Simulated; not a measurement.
**Run report: Al3GaN4, molecular dynamics (part 3 of 4)**

The same run, continued: Al3GaN4 (16 atoms in the cell); DFT PBE, scalar-relativistic, plane waves, PAW, no spin polarisation; cutoff 420 eV, 2×2×2 k-mesh, Fermi–Dirac smearing of 0.02 eV. The structure derives from a Materials Project entry. Some settings of this run were made unusual or wrong on purpose.

Geometry of the input (Å; fractional positions):
```
-4.4014  4.4014  0.0000
0.0000  4.4014  -4.4014
-4.4014  0.0000  -4.4014
Al 0.5000  -0.0000  0.0000
Al 0.0000  0.5000  0.5000
Al 0.5000  0.5000  0.0000
Al 0.0000  -0.0000  0.5000
Al 0.0000  0.5000  -0.0000
Al 0.5000  -0.0000  0.5000
Ga 0.5000  0.5000  0.5000
Ga 0.0000  0.0000  0.0000
N  0.6279  0.1162  0.6279
N  0.1279  0.6162  0.1279
N  0.6279  0.6279  0.6279
N  0.1279  0.1279  0.1279
N  0.1162  0.6279  0.6279
N  0.6162  0.1279  0.1279
N  0.6279  0.6279  0.1162
N  0.1279  0.1279  0.6162
```

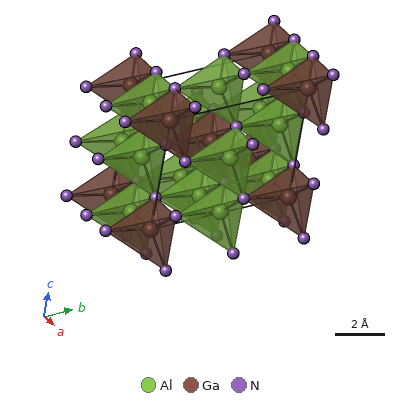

**Figure 1.** The geometry at step 16 of the log (polyhedral view of the cell of the calculation, seen slightly off an axis; polyhedra are completed across the faces of the cell).

Trajectory as extended XYZ, continued
```
16
Lattice="-4.4014 4.4014 0.0000 0.0000 4.4014 -4.4014 -4.4014 0.0000 -4.4014" Properties=species:S:1:pos:R:3:forces:R:3 step=10 time_fs=80.0 energy=-13880.66601 temperature=95.2 pressure_GPa=5.67
Al   -2.1691    2.1941    0.0015   -0.9556   0.2287   0.2622
Al   -2.1896    2.1929   -4.4079    0.1589  -0.2521   0.2525
Al   -2.2033    4.3892   -2.2300    0.0769  -0.4130   0.1176
Al   -2.1857    0.0243   -2.2513   -0.5586  -1.3259   1.0039
Al   -0.0324    2.1786   -2.1607    0.8035   0.4020  -0.5935
Al   -4.4469    2.2169   -2.1553    1.2048  -0.5879  -0.4914
Ga   -4.4044    4.3884   -4.3844    0.5126   0.4112  -0.5006
Ga    0.0026    0.0488   -0.0212    0.2358  -0.9619   0.4723
N    -5.4795    3.2796   -3.2775   -0.9815  -0.2849   0.1274
N    -1.0811    3.2522   -3.3074   -0.5578   0.3168   0.4660
N    -5.5301    5.4983   -5.5485   -0.1761   0.0232   0.3071
N    -1.1573    1.0934   -1.1227    0.0964   0.5342  -0.1531
N    -3.2877    3.2316   -5.4679    0.1434   0.6598  -1.1912
N    -3.2953    3.2765   -1.1153    0.5727  -0.0315  -0.1689
N    -3.2832    5.5255   -3.2675    0.1260   0.2025  -0.0331
N    -3.2488    1.0893   -3.2827   -0.7014   1.0789   0.1228
16
Lattice="-4.4014 4.4014 0.0000 0.0000 4.4014 -4.4014 -4.4014 0.0000 -4.4014" Properties=species:S:1:pos:R:3:forces:R:3 step=11 time_fs=88.0 energy=-13880.62044 temperature=84.6 pressure_GPa=5.71
Al   -2.1680    2.1889    0.0163   -1.1015   0.5312   0.1112
Al   -2.2090    2.1906   -4.4289    0.6415  -0.4009   0.7490
Al   -2.2045    4.3677   -2.2224    0.3061  -0.3771  -0.1072
Al   -2.1944    0.0254   -2.2435   -0.4596  -1.3024   1.1432
Al   -0.0175    2.1530   -2.1657    0.3889   0.8764  -0.5788
Al   -4.4543    2.2336   -2.1692    1.2489  -0.9089  -0.2042
Ga   -4.3958    4.4009   -4.3887    0.0942   0.3002  -0.3242
Ga    0.0112    0.0459   -0.0153   -0.1419  -0.7104   0.2564
N    -5.5046    3.2782   -3.2660   -0.5380   0.1522  -0.1789
N    -1.0693    3.2573   -3.3142   -0.7487  -0.1109   0.3797
N    -5.5345    5.4897   -5.5754   -0.1165   0.2317   0.7518
N    -1.1915    1.1287   -1.1266    0.8640  -0.2074  -0.0589
N    -3.2988    3.2353   -5.4609    0.1143   0.5675  -1.3237
N    -3.2958    3.2751   -1.1176    0.4313  -0.0430  -0.0619
N    -3.2610    5.5264   -3.2597   -0.2146  -0.0774  -0.0760
N    -3.2533    1.0794   -3.2580   -0.7681   1.4793  -0.4775
16
Lattice="-4.4014 4.4014 0.0000 0.0000 4.4014 -4.4014 -4.4014 0.0000 -4.4014" Properties=species:S:1:pos:R:3:forces:R:3 step=12 time_fs=96.0 energy=-13880.84541 temperature=181.5 pressure_GPa=5.31
Al   -2.1925    2.1957    0.0341   -0.4489   0.2901  -0.3924
Al   -2.2141    2.1788   -4.4332    0.3928   0.0871   0.4972
Al   -2.1987    4.3368   -2.2172    0.3916   0.2256  -0.0948
Al   -2.2141   -0.0037   -2.2089   -0.4517   0.0901   0.3955
Al    0.0068    2.1471   -2.1842   -0.3108   0.8518  -0.3302
Al   -4.4329    2.2297   -2.1882    0.3310  -0.5335   0.0133
Ga   -4.3860    4.4164   -4.3961   -0.3736  -0.0532  -0.1063
Ga    0.0189    0.0365   -0.0069   -0.4756  -0.4000   0.0462
N    -5.5545    3.2836   -3.2622    0.4513   0.2621  -0.1425
N    -1.0906    3.2576   -3.3042   -0.2711  -0.2997  -0.0615
N    -5.5442    5.4913   -5.5694    0.0865   0.2938   0.5458
N    -1.1881    1.1557   -1.1332    0.7675  -0.6095   0.1010
N    -3.3051    3.2645   -5.5129    0.3064   0.0090  -0.2561
N    -3.2771    3.2719   -1.1227   -0.1546  -0.0488   0.1920
N    -3.2478    5.5240   -3.2550   -0.3413  -0.4307  -0.0887
N    -3.2924    1.1353   -3.2539    0.1006   0.2656  -0.3185
16
Lattice="-4.4014 4.4014 0.0000 0.0000 4.4014 -4.4014 -4.4014 0.0000 -4.4014" Properties=species:S:1:pos:R:3:forces:R:3 step=13 time_fs=104.0 energy=-13880.69170 temperature=125.9 pressure_GPa=5.62
Al   -2.2281    2.2095    0.0433    0.5958  -0.2070  -0.6213
Al   -2.2101    2.1688   -4.4261   -0.0249   0.5154   0.0617
Al   -2.1836    4.3104   -2.2140    0.1471   0.9176   0.2025
Al   -2.2448   -0.0316   -2.1642    0.7129   1.6195  -0.8342
Al    0.0245    2.1607   -2.2109   -0.7712   0.3145   0.0579
Al   -4.4033    2.2133   -2.2075   -1.0000   0.4236   0.4981
Ga   -4.3794    4.4318   -4.4047   -0.7041  -0.5242   0.0766
Ga    0.0224    0.0232    0.0021   -0.6313  -0.0392  -0.1366
N    -5.5855    3.3008   -3.2647    0.9057   0.0712  -0.0269
N    -1.1245    3.2445   -3.2966    0.4704  -0.1643  -0.3665
N    -5.5503    5.5061   -5.5389    0.2702   0.0300  -0.2017
N    -1.1503    1.1562   -1.1355    0.0435  -0.4841   0.3045
N    -3.2979    3.2949   -5.5777   -0.2791  -0.8297   1.2364
N    -3.2648    3.2663   -1.1194   -0.5221  -0.0195   0.2243
N    -3.2495    5.5022   -3.2541   -0.1041  -0.3128  -0.0849
N    -3.3280    1.2045   -3.2640    0.8910  -1.3108  -0.3900
16
Lattice="-4.4014 4.4014 0.0000 0.0000 4.4014 -4.4014 -4.4014 0.0000 -4.4014" Properties=species:S:1:pos:R:3:forces:R:3 step=14 time_fs=112.0 energy=-13880.56119 temperature=74.5 pressure_GPa=5.76
Al   -2.2506    2.2189    0.0384    1.3078  -0.5450  -0.2458
Al   -2.2067    2.1704   -4.4174   -0.2873   0.5041  -0.3753
Al   -2.1648    4.3046   -2.2061   -0.2477   0.9944   0.3555
Al   -2.2597   -0.0225   -2.1378    1.3963   1.6490  -1.3879
Al    0.0249    2.1819   -2.2369   -0.6714  -0.4875   0.4639
Al   -4.3962    2.2064   -2.2156   -1.2361   0.7351   0.4177
Ga   -4.3789    4.4429   -4.4127   -0.8004  -0.9098   0.2305
Ga    0.0204    0.0093    0.0101   -0.5567   0.1757  -0.2700
N    -5.5769    3.3217   -3.2684    0.4820  -0.2330   0.0415
N    -1.1383    3.2237   -3.3052    0.6848   0.2805  -0.0800
N    -5.5445    5.5225   -5.5167    0.2577  -0.2236  -0.8032
N    -1.1096    1.1351   -1.1243   -0.6381   0.0168   0.1890
N    -3.3029    3.2890   -5.5889   -0.3524  -0.7581   1.3808
N    -3.2755    3.2598   -1.1060   -0.2728   0.0486  -0.1497
N    -3.2559    5.4659   -3.2570    0.2423   0.3624   0.0056
N    -3.3247    1.2169   -3.2917    0.6921  -1.6097   0.2275
16
Lattice="-4.4014 4.4014 0.0000 0.0000 4.4014 -4.4014 -4.4014 0.0000 -4.4014" Properties=species:S:1:pos:R:3:forces:R:3 step=15 time_fs=120.0 energy=-13880.72784 temperature=147.5 pressure_GPa=5.34
Al   -2.2435    2.2158    0.0276    1.1874  -0.4689   0.1224
Al   -2.2098    2.1838   -4.4171   -0.2649   0.0585  -0.4439
Al   -2.1513    4.3216   -2.1897   -0.5235   0.4997   0.0743
Al   -2.2426    0.0249   -2.1429    0.5804  -0.0609  -0.7429
Al    0.0097    2.1924   -2.2528   -0.0602  -0.9338   0.8452
Al   -4.4175    2.2163   -2.2143   -0.2545   0.2433  -0.2208
Ga   -4.3856    4.4461   -4.4189   -0.5235  -0.9578   0.3283
Ga    0.0134   -0.0034    0.0158   -0.2906   0.1788  -0.3213
N    -5.5466    3.3325   -3.2704   -0.2099  -0.3571   0.0549
N    -1.1219    3.2151   -3.3176    0.1267   0.5429   0.3598
N    -5.5271    5.5294   -5.5298   -0.0729  -0.1621  -0.5427
N    -1.0965    1.1143   -1.1043   -0.7657   0.5388  -0.1126
N    -3.3238    3.2492   -5.5388    0.4815   0.4140  -0.0241
N    -3.2986    3.2552   -1.0990    0.3438   0.0081  -0.4184
N    -3.2516    5.4450   -3.2598    0.2563   0.8761   0.0644
N    -3.2904    1.1579   -3.3099   -0.0104  -0.4194   0.9772
16
Lattice="-4.4014 4.4014 0.0000 0.0000 4.4014 -4.4014 -4.4014 0.0000 -4.4014" Properties=species:S:1:pos:R:3:forces:R:3 step=16 time_fs=128.0 energy=-13880.68165 temperature=135.2 pressure_GPa=5.52
Al   -2.2087    2.2018    0.0194    0.2756   0.0602   0.2453
Al   -2.2191    2.1988   -4.4271    0.1046  -0.5151   0.2031
Al   -2.1496    4.3506   -2.1713   -0.6962  -0.1248  -0.4259
Al   -2.2118    0.0719   -2.1653    0.0687  -1.6303   0.0827
Al   -0.0072    2.1814   -2.2494    0.5665  -0.5317   0.9440
Al   -4.4451    2.2320   -2.2180    0.8398  -0.2586  -0.3265
Ga   -4.3971    4.4408   -4.4222    0.0022  -0.5966   0.3516
Ga    0.0036   -0.0147    0.0188    0.1191   0.1425  -0.3477
N    -5.5250    3.3278   -3.2700   -0.5534  -0.1082  -0.0851
N    -1.0995    3.2304   -3.3142   -0.5806   0.1796   0.4395
N    -5.5126    5.5291   -5.5673   -0.3526   0.0584   0.3939
N    -1.1172    1.1170   -1.0890   -0.0566   0.5076  -0.2740
N    -3.3237    3.2270   -5.4887    0.3972   0.8884  -1.0765
N    -3.3069    3.2510   -1.1105    0.6469   0.0377  -0.2523
N    -3.2358    5.4627   -3.2597   -0.1566   0.6671  -0.0161
N    -3.2559    1.0789   -3.2849   -0.6245   1.2236   0.1439
16
Lattice="-4.4014 4.4014 0.0000 0.0000 4.4014 -4.4014 -4.4014 0.0000 -4.4014" Properties=species:S:1:pos:R:3:forces:R:3 step=17 time_fs=136.0 energy=-13880.59453 temperature=109.6 pressure_GPa=5.79
Al   -2.1669    2.1890    0.0168   -0.8619   0.6613   0.2619
Al   -2.2262    2.2021   -4.4326    0.3715  -0.5180   0.6522
Al   -2.1640    4.3772   -2.1624   -0.6004  -0.4130  -0.7880
Al   -2.1788    0.0821   -2.1862   -0.3714  -1.9872   0.5862
Al   -0.0114    2.1580   -2.2242    0.6652   0.4620   0.4509
Al   -4.4539    2.2421   -2.2294    1.3609  -0.6020   0.0337
Ga   -4.4088    4.4301   -4.4225    0.4467  -0.0845   0.2068
Ga   -0.0053   -0.0250    0.0187    0.4481   0.0303  -0.2352
N    -5.5277    3.3181   -3.2733   -0.2822   0.1921  -0.1572
N    -1.1025    3.2539   -3.2912   -0.6230  -0.3211   0.2195
N    -5.5134    5.5315   -5.5880   -0.2941   0.2684   0.9712
N    -1.1408    1.1424   -1.0856    0.7992  -0.2516  -0.3948
N    -3.3059    3.2439   -5.4855    0.1508   0.6714  -1.0671
N    -3.2866    3.2483   -1.1334    0.2501   0.1737   0.1691
N    -3.2266    5.5104   -3.2603   -0.5130  -0.0709  -0.0809
N    -3.2485    1.0528   -3.2531   -0.9465   1.7889  -0.8282
16
Lattice="-4.4014 4.4014 0.0000 0.0000 4.4014 -4.4014 -4.4014 0.0000 -4.4014" Properties=species:S:1:pos:R:3:forces:R:3 step=18 time_fs=144.0 energy=-13880.76358 temperature=180.3 pressure_GPa=5.47
Al   -2.1442    2.1911    0.0201   -1.3072   0.5648  -0.1123
Al   -2.2248    2.1936   -4.4232    0.1778   0.1637   0.4471
Al   -2.1924    4.3948   -2.1715   -0.0754  -0.0895  -0.6519
Al   -2.1537    0.0466   -2.1939   -1.2122  -0.5494   0.2180
Al   -0.0002    2.1448   -2.1881    0.4122   1.3021  -0.2877
Al   -4.4314    2.2384   -2.2401    0.8183  -0.5038   0.4805
Ga   -4.4167    4.4184   -4.4210    0.6499   0.3537  -0.0597
Ga   -0.0104   -0.0351    0.0166    0.4226  -0.1074   0.0402
N    -5.5429    3.3167   -3.2837    0.4007   0.0752   0.0036
N    -1.1332    3.2637   -3.2580   -0.0277  -0.3832  -0.2129
N    -5.5274    5.5458   -5.5659   -0.0855   0.1661   0.5098
N    -1.1293    1.1571   -1.0997    0.5862  -0.8226  -0.1219
N    -3.2811    3.2909   -5.5298    0.0935  -0.0348  -0.1354
N    -3.2547    3.2533   -1.1492   -0.4053   0.1382   0.5513
N    -3.2401    5.5559   -3.2646   -0.3901  -0.7157  -0.1468
N    -3.2831    1.1059   -3.2575   -0.0577   0.4426  -0.5220
16
Lattice="-4.4014 4.4014 0.0000 0.0000 4.4014 -4.4014 -4.4014 0.0000 -4.4014" Properties=species:S:1:pos:R:3:forces:R:3 step=19 time_fs=152.0 energy=-13880.69800 temperature=161.7 pressure_GPa=5.63
Al   -2.1514    2.2064    0.0209   -0.8022  -0.1082  -0.5542
Al   -2.2193    2.1887   -4.4033    0.0266   0.7714   0.0426
Al   -2.2231    4.4106   -2.1958    0.4291   0.2175  -0.0748
Al   -2.1562   -0.0022   -2.1968   -0.7643   1.1535  -0.3041
Al    0.0206    2.1615   -2.1581   -0.0495   1.2244  -0.7786
Al   -4.3896    2.2231   -2.2400   -0.4331   0.0863   0.9737
Ga   -4.4189    4.4097   -4.4199    0.5723   0.6072  -0.2671
Ga   -0.0117   -0.0464    0.0147    0.1893  -0.0173   0.2612
N    -5.5406    3.3187   -3.2941    0.6677  -0.3145   0.1357
N    -1.1657    3.2565   -3.2338    0.5756  -0.0228  -0.3784
N    -5.5454    5.5678   -5.5208    0.2266  -0.2586  -0.5214
N    -1.0915    1.1354   -1.1194   -0.3540  -0.5142   0.3581
N    -3.2517    3.3372   -5.5808   -0.4652  -0.8538   1.0162
N    -3.2404    3.2646   -1.1408   -0.5868   0.0300   0.4930
N    -3.2712    5.5702   -3.2754    0.0468  -0.7216  -0.1790
N    -3.3209    1.1795   -3.2852    0.7210  -1.2793  -0.2229
16
Lattice="-4.4014 4.4014 0.0000 0.0000 4.4014 -4.4014 -4.4014 0.0000 -4.4014" Properties=species:S:1:pos:R:3:forces:R:3 step=20 time_fs=160.0 energy=-13880.60320 temperature=125.3 pressure_GPa=5.74
Al   -2.1771    2.2194    0.0089    0.1088  -0.6190  -0.3678
Al   -2.2131    2.2015   -4.3821    0.0814   0.6388  -0.4105
Al   -2.2444    4.4316   -2.2222    0.6430   0.0222   0.5629
Al   -2.1764   -0.0250   -2.2067    0.2493   1.6550  -0.6732
Al    0.0406    2.2066   -2.1456   -0.7253  -0.0075  -0.7885
Al   -4.3572    2.2095   -2.2174   -1.0434   0.2464   0.7077
Ga   -4.4161    4.4063   -4.4212    0.2035   0.6023  -0.2900
Ga   -0.0114   -0.0581    0.0152   -0.0763   0.2883   0.3292
N    -5.5086    3.3068   -3.2987    0.0668  -0.4947   0.2447
N    -1.1731    3.2482   -3.2260    0.6601   0.3884  -0.1090
N    -5.5536    5.5785   -5.4981    0.3410  -0.4516  -1.0203
N    -1.0690    1.0906   -1.1236   -0.7963   0.4265   0.1599
N    -3.2425    3.3463   -5.5874   -0.5983  -0.9510   1.3262
N    -3.2519    3.2773   -1.1103   -0.1638  -0.0259  -0.1894
N    -3.3007    5.5527   -3.2944    0.3562  -0.0280   0.0253
N    -3.3272    1.1974   -3.3232    0.6932  -1.6903   0.4927
16
Lattice="-4.4014 4.4014 0.0000 0.0000 4.4014 -4.4014 -4.4014 0.0000 -4.4014" Properties=species:S:1:pos:R:3:forces:R:3 step=21 time_fs=168.0 energy=-13880.68267 temperature=158.7 pressure_GPa=5.44
Al   -2.2008    2.2183   -0.0117    0.8294  -0.7284   0.1193
Al   -2.2049    2.2293   -4.3700    0.0915  -0.2539  -0.5378
Al   -2.2511    4.4535   -2.2360    0.6203  -0.2984   0.8228
Al   -2.1911   -0.0101   -2.2322    0.4464   0.5443  -0.1209
Al    0.0442    2.2522   -2.1510   -0.9602  -1.2748  -0.4849
Al   -4.3484    2.2014   -2.1782   -0.7571  -0.0885  -0.3779
Ga   -4.4114    4.4082   -4.4251   -0.2960   0.3146  -0.0604
Ga   -0.0118   -0.0673    0.0186   -0.2957   0.7424   0.1359
N    -5.4731    3.2727   -3.2924   -0.6346  -0.1969   0.1749
N    -1.1513    3.2571   -3.2229    0.1376   0.4240   0.0524
N    -5.5468    5.5694   -5.5205    0.0554  -0.2049  -0.4217
N    -1.0814    1.0640   -1.1206   -0.6407   0.9968  -0.1689
N    -3.2598    3.3132   -5.5353    0.2878  -0.0119   0.2384
N    -3.2708    3.2891   -1.0878    0.3455  -0.1228  -0.8179
N    -3.3147    5.5337   -3.3125    0.3671   0.6713   0.3204
N    -3.3027    1.1404   -3.3399    0.4034  -0.5128   1.1263
16
Lattice="-4.4014 4.4014 0.0000 0.0000 4.4014 -4.4014 -4.4014 0.0000 -4.4014" Properties=species:S:1:pos:R:3:forces:R:3 step=22 time_fs=176.0 energy=-13880.60779 temperature=126.1 pressure_GPa=5.57
Al   -2.2056    2.2004   -0.0298    0.8240  -0.2210   0.4548
Al   -2.1945    2.2516   -4.3702    0.0956  -1.1184  -0.0893
Al   -2.2436    4.4687   -2.2310    0.2432  -0.4802   0.5320
Al   -2.1958    0.0176   -2.2609    0.8795  -1.0718   0.9305
Al    0.0256    2.2691   -2.1677   -0.3516  -1.4670   0.1920
Al   -4.3569    2.1911   -2.1471   -0.2043  -0.1405  -1.2291
Ga   -4.4092    4.4130   -4.4296   -0.4991  -0.0613   0.3563
Ga   -0.0148   -0.0700    0.0233   -0.1469   1.1521  -0.3549
N    -5.4654    3.2294   -3.2783   -0.7187   0.4147  -0.1195
N    -1.1231    3.2849   -3.2174   -0.5454   0.0902  -0.1609
N    -5.5374    5.5511   -5.5619   -0.1850   0.0818   0.7063
N    -1.1225    1.0814   -1.1252    0.1263   0.6236  -0.2056
N    -3.2645    3.2792   -5.4718    0.3046   0.5027  -1.0108
N    -3.2747    3.2956   -1.1013    0.4094  -0.1204  -0.6290
N    -3.3127    5.5442   -3.3166    0.0892   0.5798   0.4040
N    -3.2600    1.0599   -3.3068   -0.3208   1.2360   0.2229
```

The PBE dynamics run behind this (16 atoms in its input) needed 40 s of wall time on 4 threads (processor not recorded). Launch command: `dft run input.yaml --threads 4 --pin off --max-ram 5120MiB --backend cpu --events-out ev --progress --plain --runs-dir out`. The program was a development build.
